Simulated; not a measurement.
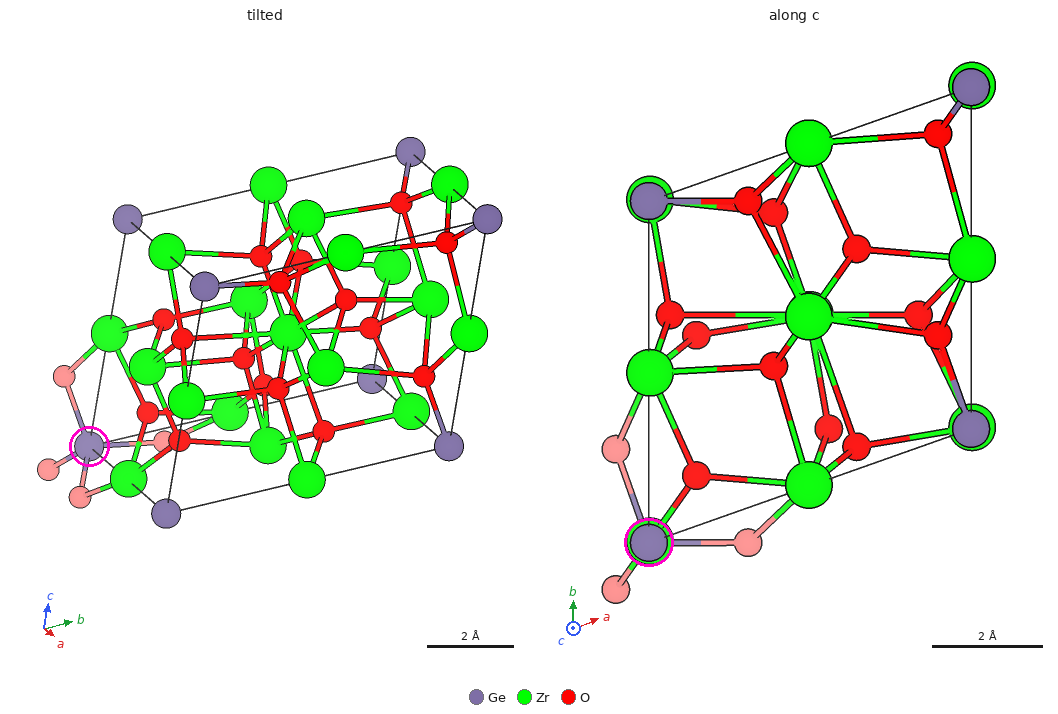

A ball-and-stick rendering, viewed slightly off an axis and along the c axis. One simulation cell is framed, with atoms on its boundary repeated. The neighbours of the ringed atom that lie outside the box are added in fainter colours.

Bonds shown: Ge–O up to 2.42 Å, O–Zr up to 2.67 Å (cut-off distances).

The composition is Zr$_{7}$GeO$_{16}$.

Which atoms are bonded to Zr?

Each Zr has eight O in a distorted cubic arrangement at about 2.0 to 2.6 Å. Some metal-metal contacts may not be counted.

Give the element and the coordination of the marked atom.

It is the only germanium atom in the cell, bonded to four O in a tetrahedral arrangement at about 1.8 Å.

Describe the bonded network.

The bonds build a three-dimensional framework.

The starting point was a structure listed in the Materials Project, repeated into a supercell with a point defect put in. The atoms were relaxed in a fixed cell with DFT PBE, scalar-relativistic, plane waves, PAW.

Timing: the PBE relaxation behind this (24 atoms in its input) took 13 s of wall time on 4 threads of AMD EPYC 9R45 (Zen 5), with a peak memory of 1.2 GiB. The host was shared with other jobs. The program was a development build.
